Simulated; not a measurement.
System: TiCl₃ (a slab or sheet, periodic in two directions).

The given structure:
```yaml
crystal:
  lattice:
    - [5.92690, 0.00000, 0.00000]
    - [-2.96350, 5.19250, 0.00000]
    - [0.00000, 0.00000, 31.77080]
  atoms:
    - { symbol: Cl, position: [0.34454, 0.34432, 0.45413] }
    - { symbol: Cl, position: [0.00022, 0.65568, 0.45413] }
    - { symbol: Cl, position: [0.66043, 0.00000, 0.45847] }
    - { symbol: Ti, position: [0.32544, 0.64622, 0.50000] }
    - { symbol: Ti, position: [0.67922, 0.35378, 0.50000] }
    - { symbol: Cl, position: [0.34423, 0.00000, 0.54153] }
    - { symbol: Cl, position: [0.00443, 0.34432, 0.54587] }
    - { symbol: Cl, position: [0.66012, 0.65568, 0.54587] }
```

One of the inputs:
```
crystal:
  lattice:
    - [5.9269110611, 0.0, 0.0]
    - [-2.9634555306, 5.2963438091, 0.0]
    - [0.0, 0.0, 31.7708374714]
  atoms:
    - { symbol: Cl, position: [0.3445379067, 0.3443158087, 0.4541311223] }
    - { symbol: Cl, position: [0.000222098, 0.6556841913, 0.4541311223] }
    - { symbol: Cl, position: [0.660426301, 0.0, 0.4584747462] }
    - { symbol: Ti, position: [0.3254370209, 0.6462171429, 0.5], spin: 0.81 }
    - { symbol: Ti, position: [0.679219878, 0.3537828571, 0.5], spin: 0.81 }
    - { symbol: Cl, position: [0.3442305979, 0.0, 0.5415252538] }
    - { symbol: Cl, position: [0.0044348009, 0.3443158087, 0.5458688777] }
    - { symbol: Cl, position: [0.6601189923, 0.6556841913, 0.5458688777] }
  periodic: [true, true, false]
basis:
  ecutwfc: 420
kpoints:
  mp_grid: { grid: [8, 8, 1] }
  band_path:
    path:
      - [0, 0, 0]
      - [0.5, 0, 0]
      - [0.5, 0.5, 0]
      - [0, 0.5, 0]
      - [0, 0, 0]
      - [0.5, 0.5, 0]
    npoints: 8
hamiltonian:
  xc: pbe
  dispersion: d3bj
scf:
  occupations: { method: gaussian, width: 0.1 }
output:
  forces: true
  stress: true
  eigenvalues: true
  populations: true
  write_density: true
  write_potential: true
  elf: true
  volumetric_format: npy
magnetization:
  spin_polarized: true
relax:
  adjacent_minimum: "off"
  f_tol: 0.01
  max_steps: 40
```

Command:
```bash
dft run input.yaml --threads 4 --pin off --max-ram 10240MiB --backend cpu --events-out ev --progress --plain --runs-dir out
```

Computed with an electronic-structure code: a free-standing sheet under strain in its plane, atoms relaxed at each strain, energy counts from the given unstrained cell, the sheet is isolated along c, plane waves with PAW datasets, Γ-centred k mesh. Level: PBE with D3(BJ), collinear spin.

```csv
setting,value
wave cutoff,420 eV
k mesh,8×8×1
occupations,Gaussian
smearing width,0.1 eV
boundary,isolated
strain kind,along y
```

Describe the result: the energy change against strain. The strain takes the values −2, 0, 2, 5 %.

The energy rises on both sides of the starting structure, which is therefore the lowest of these points. The energy change is 15.59 meV/cell at strain −2 % and 80.28 meV/cell at 5 %; the lowest computed point is at strain 0 % (0.00 meV/cell).

```
strain (%)  energy change (meV/cell)
        -2                     15.59
         0                      0.00
         2                     13.58
         5                     80.28
```

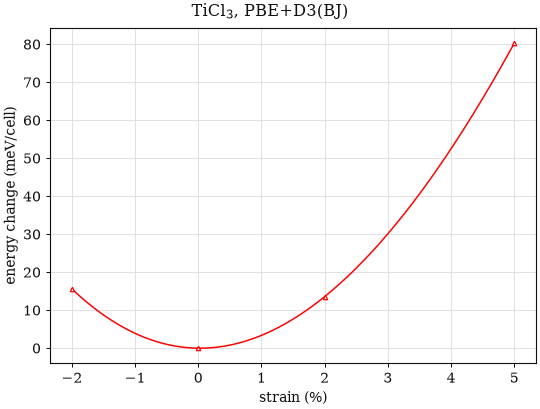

Caveats: a crossing between the sampled k points may be missed; xc potential rough in thin density.

Wall-clock times with 8 atoms in the input: PBE+D3(BJ) relaxation (3 runs), 2.9 to 4.3 min each; PBE+D3(BJ) cell relaxation, 4.2 min. They ran on 4 threads of AMD EPYC 7R43 (Zen 3). The times give a sense of scale, and aren't a controlled comparison. The hosts were shared, so the times are rough. The program was a development build.
